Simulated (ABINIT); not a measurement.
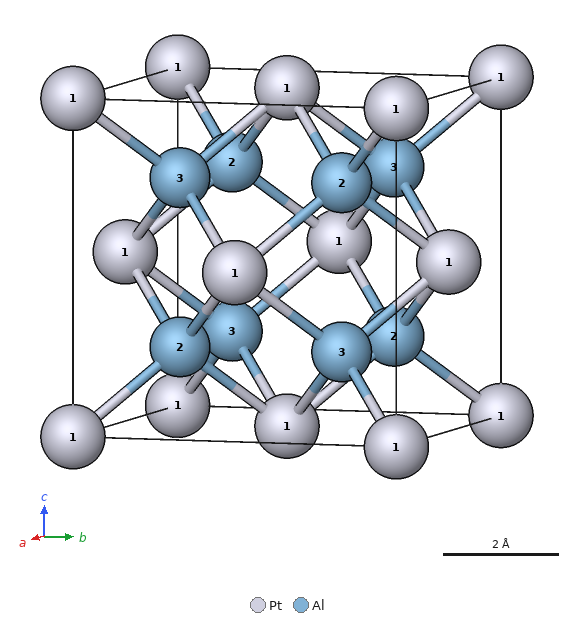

Figure 1. The structure (ball-and-stick view of the cell 4 times as large as that of the calculation, set on its symmetry axes, seen at an oblique angle; atoms are numbered from 1 in the order of the input). An atom can appear more than once, as a periodic image. Near neighbours in the periodic cell (some may lie outside the picture): Pt has 8 Al at 2.57 Å; Al has 4 Pt at 2.57 Å.

Run report: Al2Pt, optical-spectrum calculation (part 1 of 2)

The run: optical-spectrum calculation of Al2Pt (Fm-3m, 3 atoms in the cell). Method and program: Kohn-Sham DFT of a periodic cell, PBE, PseudoDojo NC SR PBE v0.4.1 standard, no spin polarisation (ABINIT 10.8.3).

The structure derives from an entry of the Crystallography Open Database.

What the program printed:
```
.Version 10.8.3 of ABINIT
 DATASET    1 : space group Fm -3 m (#225); Bravais cF (face-center cubic)
================================================================================
 Values of the parameters that define the memory need for DATASET  1.
     intxc =       0    ionmov =       0      iscf =       7    lmnmax =       8
     lnmax =       8     mgfft =      48  mpssoang =       4    mqgrid =    3001
     natom =       3  nloc_mem =       1    nspden =       1   nspinor =       1
    nsppol =       1      nsym =      48    n1xccc =    2501    ntypat =       2
    occopt =       7   xclevel =       2
       mpw =        4621          nfft =      110592          nkpt =          60
================================================================================
================================================================================

 DATASET    2 : space group Fm -3 m (#225); Bravais cF (face-center cubic)
================================================================================
 Values of the parameters that define the memory need for DATASET  2.
     intxc =       0    ionmov =       0      iscf =      -3    lmnmax =       8
     lnmax =       8     mgfft =      48  mpssoang =       4    mqgrid =    3001
     natom =       3  nloc_mem =       1    nspden =       1   nspinor =       1
    nsppol =       1      nsym =      48    n1xccc =    2501    ntypat =       2
    occopt =       7   xclevel =       2
       mpw =        4621          nfft =      110592          nkpt =          60
================================================================================
================================================================================

 DATASET    3 : space group Fm -3 m (#225); Bravais cF (face-center cubic)
================================================================================
 Values of the parameters that define the memory need for DATASET  3.
     intxc =       0    ionmov =       0      iscf =       7    lmnmax =       8
     lnmax =       8     mgfft =      48  mpssoang =       4    mqgrid =    3001
     natom =       3  nloc_mem =       1    nspden =       1   nspinor =       1
    nsppol =       1      nsym =      48    n1xccc =    2501    ntypat =       2
    occopt =       7   xclevel =       2
       mpw =        4621          nfft =      110592          nkpt =          60
================================================================================
================================================================================

--------------------------------------------------------------------------------
------------- Echo of variables that govern the present computation ------------
--------------------------------------------------------------------------------
 -outvars: echo values of preprocessed input variables --------
            acell      7.9405076728E+00  7.9405076728E+00  7.9405076728E+00 Bohr
              amu      1.95080000E+02  2.69815390E+01
          chkprim           0
      chksymtnons           0
             ecut      4.20000000E+01 Hartree
           ecutsm      5.00000000E-01 Hartree
           getden1          0
           getden2          1
           getden3          0
           getwfk1          0
           getwfk2          0
           getwfk3          2
             iscf1          7
             iscf2         -3
             iscf3          7
              ixc          11
           jdtset        1    2    3
                       outvar_i_n : Printing only first  50 k-points.
         kptrlatt        8   -8    8     -8    8    8     -8   -8    8
          kptrlen      8.98365891E+01
            natom           3
            nband1         16
            nband2         22
            nband3         18
           nbdbuf1          0
           nbdbuf2          4
           nbdbuf3          0
           ndtset           3
            ngfft          48      48      48
             nkpt          60
            nstep1         80
            nstep2        120
            nstep3         80
             nsym          48
           ntypat           2
                       prtocc : prtvol=0, do not print more k-points.
                       prtocc : prtvol=0, do not print more k-points.
                       prtocc : prtvol=0, do not print more k-points.
           occopt           7
        optdriver1          0
        optdriver2          0
        optdriver3          8
           prtden1          1
           prtden2          0
           prtden3          1
        prtebands           0
           prteig           0
           prtevk1          0
           prtevk2          0
           prtevk3          1
            prtwf1          0
            prtwf2          1
            prtwf3          1
            rprim      0.0000000000E+00  7.0710678120E-01  7.0710678120E-01
                       7.0710678120E-01  0.0000000000E+00  7.0710678120E-01
                       7.0710678120E-01  7.0710678120E-01  0.0000000000E+00
           shiftk      5.00000000E-01  5.00000000E-01  5.00000000E-01
          spgroup         225
           tolsym      1.00000000E-06
           tolvrs1     1.00000000E-12
           tolvrs2     0.00000000E+00
           tolvrs3     0.00000000E+00
           tolwfr1     0.00000000E+00
           tolwfr2     1.00000000E-12
           tolwfr3     0.00000000E+00
           tsmear      4.99791000E-03 Hartree
            typat      1  2  2
         wfk_task1          0
         wfk_task2          0
         wfk_task3          7
                       outvars : Printing only first  50 k-points.
           xangst      0.0000000000E+00  0.0000000000E+00  0.0000000000E+00
                       4.4568258421E+00  4.4568258421E+00  4.4568258421E+00
                       1.4856086140E+00  1.4856086140E+00  1.4856086140E+00
            xcart      0.0000000000E+00  0.0000000000E+00  0.0000000000E+00
                       8.4221802324E+00  8.4221802324E+00  8.4221802324E+00
                       2.8073934108E+00  2.8073934108E+00  2.8073934108E+00
             xred      0.0000000000E+00  0.0000000000E+00  0.0000000000E+00
                       7.5000000000E-01  7.5000000000E-01  7.5000000000E-01
                       2.5000000000E-01  2.5000000000E-01  2.5000000000E-01
            znucl       78.00000   13.00000

================================================================================

 chkinp: Checking input parameters for consistency, jdtset=   1.

 chkinp: Checking input parameters for consistency, jdtset=   2.

 chkinp: Checking input parameters for consistency, jdtset=   3.

================================================================================
== DATASET  1 ==================================================================

--- !DatasetInfo
iteration_state: {dtset: 1, }
dimensions: {natom: 3, nkpt: 60, mband: 16, nsppol: 1, nspinor: 1, nspden: 1, mpw: 4621, }
cutoff_energies: {ecut:  42.0, pawecutdg:  -1.0, }
electrons: {nelect:   2.40000000E+01, charge:   0.00000000E+00, occopt:   7.00000000E+00, tsmear:   4.99791000E-03, }
meta: {optdriver: 0, ionmov: 0, optcell: 0, iscf: 7, paral_kgb: 0, }
...

 Exchange-correlation functional for the present dataset will be:
  GGA: Perdew-Burke-Ernzerhof functional - ixc=11
  J.P.Perdew, K.Burke, M.Ernzerhof, PRL 77, 3865 (1996)

 Real(R)+Recip(G) space primitive vectors, cartesian coordinates (Bohr,Bohr^-1):
 R(1)=  0.0000000  5.6147868  5.6147868  G(1)= -0.0890506  0.0890506  0.0890506
 R(2)=  5.6147868  0.0000000  5.6147868  G(2)=  0.0890506 -0.0890506  0.0890506
 R(3)=  5.6147868  5.6147868  0.0000000  G(3)=  0.0890506  0.0890506 -0.0890506
 Unit cell volume ucvol=  3.5402164E+02 bohr^3
 Angles (23,13,12)=  6.00000000E+01  6.00000000E+01  6.00000000E+01 degrees

 getcut: wavevector=  0.0000  0.0000  0.0000  ngfft=  48  48  48
         ecut(hartree)=     42.000   => boxcut(ratio)=   2.07206

--- Pseudopotential description ------------------------------------------------
- pspini: atom type   1  psp file is ./Pt.upf
  78.00000  18.00000  171031                  znucl, zion, pspdat
12 -101130 3 -1 1374                          pspcod,pspxc,lmax,lloc,mmax
     nproj     2     2     2     2

- pspini: atom type   2  psp file is ./Al.upf
  13.00000   3.00000  171031                  znucl, zion, pspdat
12 -101130 2 -1 1876                          pspcod,pspxc,lmax,lloc,mmax
     nproj     2     2     2     0

   8.32869233E+02                                ecore*ucvol(ha*bohr**3)
--------------------------------------------------------------------------------

================================================================================

--- !BeginCycle
iteration_state: {dtset: 1, }
solver: {iscf: 7, nstep: 80, nline: 4, wfoptalg: 0, }
tolerances: {tolvrs: 1.00E-12, }
...

     iter   Etot(hartree)      deltaE(h)  residm     vres2
 ETOT  1  -135.10644786802    -1.351E+02 1.595E-01 5.248E+02
 ETOT  2  -135.14503386910    -3.859E-02 6.088E-02 1.392E+03
 ETOT  3  -135.32107932175    -1.760E-01 1.038E-02 3.349E+01
 ETOT  4  -135.32516264090    -4.083E-03 3.487E-03 6.972E-02
 ETOT  5  -135.32516305252    -4.116E-07 2.052E-03 8.718E-02
 ETOT  6  -135.32517282937    -9.777E-06 1.741E-03 7.016E-04
 ETOT  7  -135.32517290244    -7.307E-08 6.468E-04 1.356E-05
 ETOT  8  -135.32517290314    -6.974E-10 1.318E-03 3.561E-06
 ETOT  9  -135.32517290356    -4.199E-10 5.209E-04 1.156E-08
 ETOT 10  -135.32517290356    -4.945E-12 7.990E-04 8.122E-11
 ETOT 11  -135.32517290357    -5.144E-12 3.421E-04 1.892E-13

 At SCF step   11       vres2   =  1.89E-13 < tolvrs=  1.00E-12 =>converged.

 Cartesian components of stress tensor (hartree/bohr^3)
  sigma(1 1)= -3.58336457E-06  sigma(3 2)=  0.00000000E+00
  sigma(2 2)= -3.58336457E-06  sigma(3 1)=  0.00000000E+00
  sigma(3 3)= -3.58336457E-06  sigma(2 1)=  0.00000000E+00

--- !ResultsGS
iteration_state: {dtset: 1, }
comment   : Summary of ground state results
lattice_vectors:
- [  0.0000000,   5.6147868,   5.6147868, ]
- [  5.6147868,   0.0000000,   5.6147868, ]
- [  5.6147868,   5.6147868,   0.0000000, ]
lattice_lengths: [   7.94051,    7.94051,    7.94051, ]
lattice_angles: [ 60.000,  60.000,  60.000, ] # degrees, (23, 13, 12)
lattice_volume:   3.5402164E+02
convergence: {deltae: -5.144E-12, res2:  1.892E-13, residm:  3.421E-04, diffor: null, }
etotal    :  -1.35325173E+02
entropy   :   0.00000000E+00
fermie    :   3.14944857E-01
cartesian_stress_tensor: # hartree/bohr^3
- [ -3.58336457E-06,   0.00000000E+00,   0.00000000E+00, ]
- [  0.00000000E+00,  -3.58336457E-06,   0.00000000E+00, ]
- [  0.00000000E+00,   0.00000000E+00,  -3.58336457E-06, ]
pressure_GPa:   1.0543E-01
xred      :
- [  0.0000E+00,   0.0000E+00,   0.0000E+00, Pt]
- [  7.5000E-01,   7.5000E-01,   7.5000E-01, Al]
- [  2.5000E-01,   2.5000E-01,   2.5000E-01, Al]
cartesian_forces: # hartree/bohr
- [  9.99090033E-31,  -4.99545016E-31,  -9.99090033E-31, ]
- [ -1.99818007E-30,   3.24704261E-30,  -3.24704261E-30, ]
- [  9.99090033E-31,  -2.74749759E-30,   4.24613264E-30, ]
force_length_stats: {min:   1.49863505E-30, max:   5.15524648E-30, mean:   3.88726825E-30, }
...

 Integrated electronic density in atomic spheres:
 ------------------------------------------------
 Atom  Sphere_radius  Integrated_density
    1        2.00000         14.55630341
    2        2.00000          0.88632900
    3        2.00000          0.88632900
================================================================================

 ----iterations are completed or convergence reached----
```
